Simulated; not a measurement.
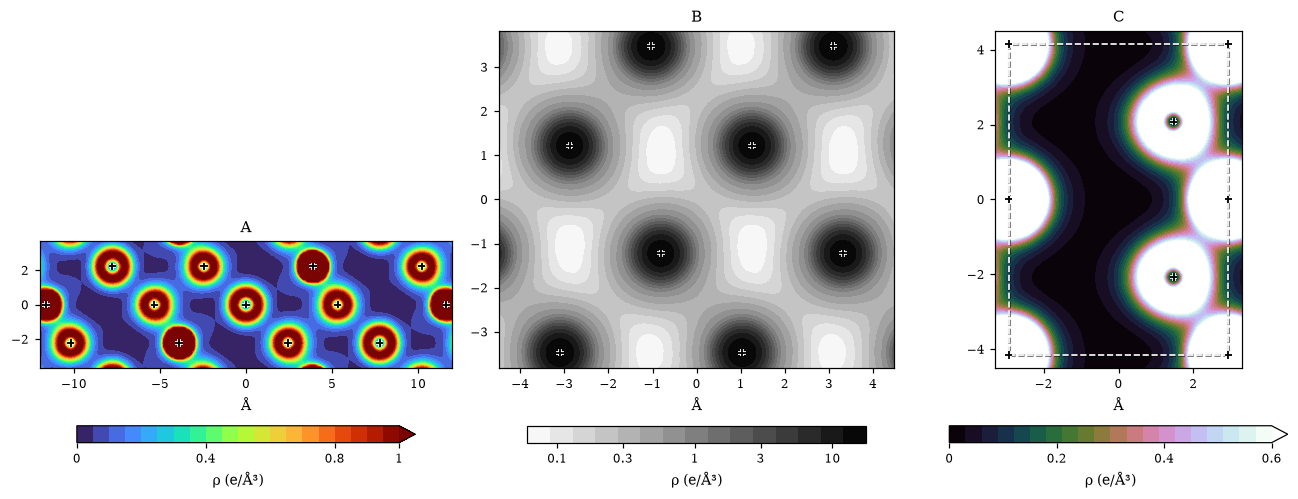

The valence pseudo-density of 3 systems, each on a plane through atoms (crosses mark nuclei in the plane).

Level of theory: DFT, PBEsol, PAW with the program's default frozen-core files, scalar-relativistic; relaxation of cell and atoms.

System 1: Te, the (101) plane of the conventional cell. Space group P3₁21; computed pressure about 4 GPa in this cell.

```
Te
1.0
     4.13225    0.00000    0.00000
    -2.06612    3.57863    0.00000
     0.00000    0.00000    5.95214
Te
3
Direct
  0.29809 0.00000 0.33333
  0.00000 0.29809 0.66667
  0.70191 0.70191 0.00000
```

System 2: HgS, the (011) plane of the conventional cell. Space group F-43m.

System 3: CsLuS2, the (110) plane of the conventional cell. Space group R-3m; a cell that goes back to a database of computed crystals (as listed there, or changed since), not necessarily the ambient phase; computed pressure about 4 GPa in this cell.

Q: Match each panel to its system.

A: Panel A is system 3, CsLuS2: the plane holds Cs, Lu and S. Lu–S (2.65 Å): the density is about 0.35 e/Å³ at the midpoint. Panel B is system 1, Te: the plane holds Te. Te–Te (2.91 Å): ρ is about 0.36 e/Å³ halfway. Panel C is system 2, HgS: the plane holds Hg and S. Hg–S (2.54 Å): the density is about 0.46 e/Å³ at the midpoint.

Cost: 3 timed runs behind this (PBEsol relaxation; inputs of 2 to 4 atoms) took 27 to 70 s of wall time each, on one thread of Intel Xeon Platinum 8375C (Ice Lake) or Intel Xeon Platinum 8488C (Sapphire Rapids). Launch command: `dft run input.yaml --threads 1 --pin off --max-ram 3072MiB --backend cpu --events-out ev --progress --plain --runs-dir out`. The hosts were shared, and the program was a development build.
